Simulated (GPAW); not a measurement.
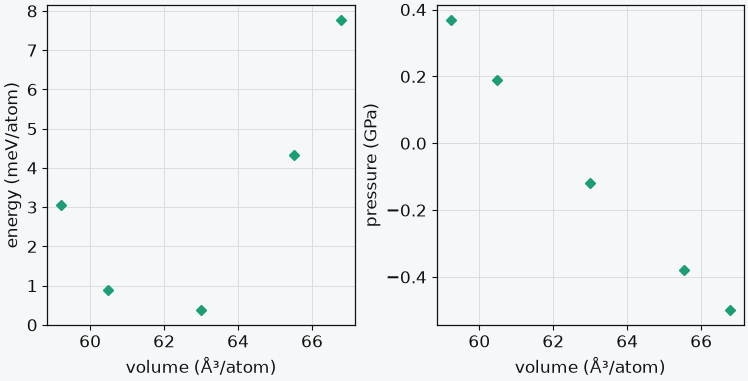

The plot gives the computed energy and pressure against volume for Ba, space group P6/mmm (No. 191).

Cell as given: a = 4.312 Å, b = 4.312 Å, c = 3.913 Å, α = 90.00°, β = 90.00°, γ = 120.00°; 1 atom.

Method: PAW DFT in plane waves, on a grid or in atomic orbitals, no spin polarisation; energies at scaled volumes of the given cell, shape and fractions fixed, counted from the fit's minimum, third-order Birch-Murnaghan fit (GPAW 26.7.0). Level: PBE.

k mesh 7×7×7; occupations Fermi–Dirac; smearing width 0.05 eV; potentials GPAW PAW data sets (gpaw data 1.2.1); wave cutoff 600 eV; program settings basis pw.

The points at volume 61.74 Å³/atom and 64.26 Å³/atom are left out of the plot. What values does the calculation give there?

```
volume (Å³/atom)  energy (meV/atom)  pressure (GPa)
           61.74               0.02            0.03
           64.26               1.84           -0.26
```

Limits of the calculation: shape and atomic fractions are frozen while scaling, which makes layered, chain and framework solids too stiff.

Time and hardware: the PBE equation of state behind this took 98 s (wall time) on one thread of Arm Neoverse V1. The host was shared with other jobs.
